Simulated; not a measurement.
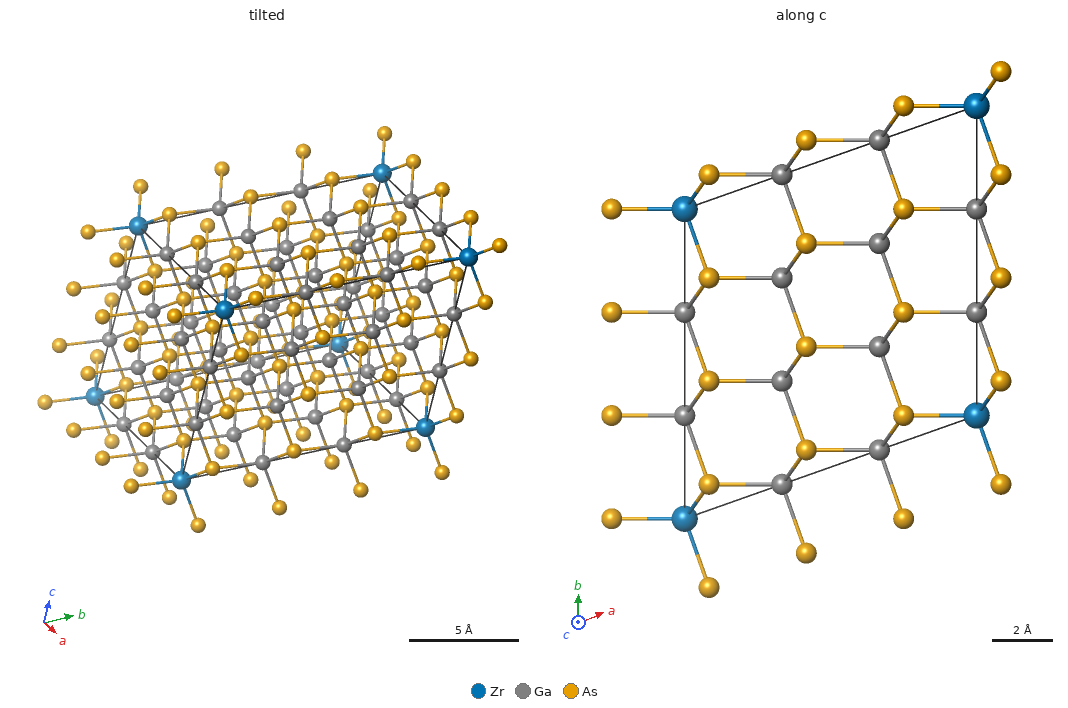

The figure gives a ball-and-stick picture of the atoms, viewed slightly off an axis and along the c axis. The simulation cell is outlined; an atom on or near a face, edge or corner is repeated at each equivalent position. A few atoms beyond the faces are included.

The lattice constants are a = 11.993 Å, b = 11.993 Å, c = 11.993 Å, α = 60.00°, β = 60.00°, γ = 60.00°.

Pairs joined by sticks: As–Ga up to 3.08 Å, As–Zr up to 3.08 Å (cut-off distances).

The composition is ZrGa26As27.

> What are the crystal system and the lattice centring?

Face-centred cubic.

> Describe the environment of the Ga atoms.

Each Ga has four As in a tetrahedral arrangement at about 2.4 Å.

> How far does the bonding extend?

The bonds build a three-dimensional framework.

Provenance: a structure as deposited in the Crystallography Open Database, repeated into a supercell with a point defect put in. Earlier steps of the study may have refined or changed the cell and positions. It went into a calculation with the program.

At this level of theory the cell isn't at rest (compressed, at 4 GPa and force components up to 1.0 eV/Å), so its distances can differ from those at equilibrium, the more so the softer the solid.

A run of the calculation behind this (54 atoms in its input) needed 74 s of wall time on 4 threads of Arm Neoverse V2, with a peak memory of 5.8 GiB. Launch command: `dft run input.yaml --threads 4 --pin off --max-ram 8192MiB --backend cpu --events-out ev --progress --plain --runs-dir out`. The host was shared, so the time is rough. The program was a development build.
